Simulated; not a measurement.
System: GaS, space group P6_3/mmc (No. 194).

Structure:
```
CELL_PARAMETERS angstrom
3.57951 0.00000 0.00000
-1.78975 3.09994 0.00000
0.00000 0.00000 15.56312
ATOMIC_POSITIONS crystal
Ga 0.33333 0.66667 0.17170
Ga 0.66667 0.33333 0.67170
Ga 0.33333 0.66667 0.32830
Ga 0.66667 0.33333 0.82830
S 0.33333 0.66667 0.60286
S 0.66667 0.33333 0.10286
S 0.33333 0.66667 0.89714
S 0.66667 0.33333 0.39714
```

Calculation: Born effective charges by linear response at the zone centre, in units of the proton charge, Cartesian axes of the given cell; DFT, PBE, plane waves, PAW. Level: PBE, no spin polarisation.

```csv
setting,value
periodic directions,3
potentials,PAW
wave cutoff,420 eV
k mesh,6×6×2
```

Describe the result: the mean Born effective charge of each atom. The cases: Ga 1; Ga 2; Ga 3; Ga 4; S 1; S 2; S 3; S 4.

All are equal in size, 1.82 e, and the charges add up to 0.00 e. Ga 1, Ga 2, Ga 3, Ga 4, S 1, S 2, S 3 and S 4 are equally anisotropic; for Ga 1: its diagonal components run from 0.94 to 2.25 e. The Born charge xx, in e, is 2.253 for Ga 1, 2.253 for Ga 2, 2.253 for Ga 3, 2.253 for Ga 4, −2.253 for S 1, −2.253 for S 2, −2.253 for S 3 and −2.253 for S 4. The Born charge zz, in e, is 0.942 for Ga 1, 0.942 for Ga 2, 0.942 for Ga 3, 0.942 for Ga 4, −0.942 for S 1, −0.942 for S 2, −0.942 for S 3 and −0.942 for S 4.

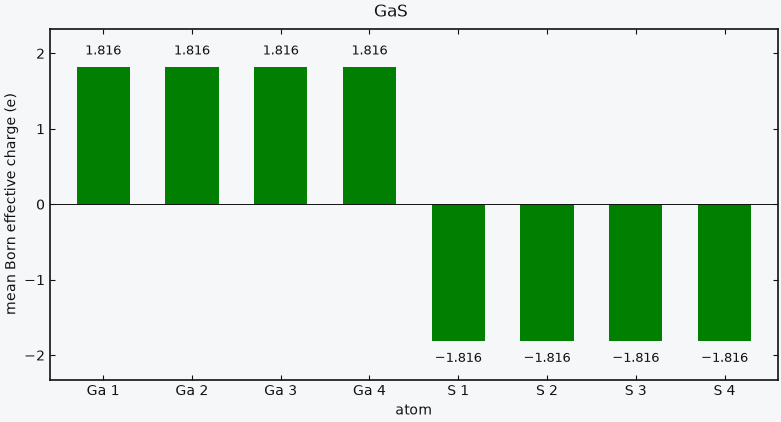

Run time: the run behind this (8 atoms in its input) took 2.1 min (wall time) on 4 threads of Arm Neoverse V1, with a peak memory of 2 GiB. The command was `dft run input.yaml --threads 4 --pin off --max-ram 7372MiB --backend cpu --events-out ev --progress --plain --runs-dir out`. The host was shared with other jobs. The program was a development build.
